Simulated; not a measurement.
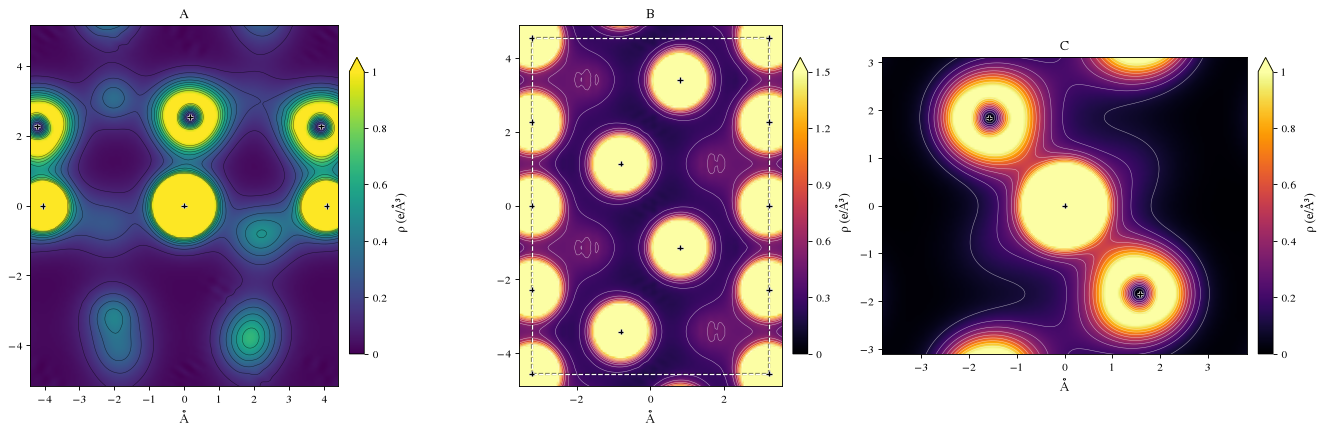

The valence pseudo-density of 3 systems, each on a plane through atoms (crosses mark nuclei in the plane).

These are results of Kohn-Sham DFT of a periodic cell, PBE, built-in PAW, not measurements.

System 1: Co, the (101) plane of the conventional cell. Space group Fd-3m; a cell that goes back to a database of computed crystals (as listed there, or changed since), not necessarily the ambient phase; computed pressure about 6 GPa in this cell; spin-polarised.

System 2: GaAgS$_{2}$, the (011̄) plane of the conventional cell. Space group Cc; a cell that goes back to a database of computed crystals (as listed there, or changed since), not necessarily the ambient phase; computed pressure about 2 GPa in this cell.

System 3: MoS$_{2}$, the (110) plane of the conventional cell. Space group P-3m1; a cell that goes back to a database of computed crystals (as listed there, or changed since), not necessarily the ambient phase.

Q: Which map belongs to which system?

A: Panel A is system 2, GaAgS$_{2}$: the plane holds Ag, Ga and S. Ga–S (2.29 Å): ρ at the midpoint is about 0.6 e/Å³. Panel B is system 1, Co: the plane holds Co. Co–Co (2.28 Å): ρ at the midpoint is about 0.49 e/Å³. Panel C is system 3, MoS$_{2}$: the plane holds Mo and S. Mo–S (2.43 Å): ρ at the midpoint is about 0.55 e/Å³.

Wall times: PBE single point (2 runs, 6 to 8 atoms), 17 to 18 s each on 2 to 4 threads; PBE cell relaxation (3 atoms), 22 s on 2 threads. They ran on various AMD EPYC, Arm Neoverse and Intel Xeon processors. This isn't a like-for-like benchmark. The hosts were shared, and the program was a development build.
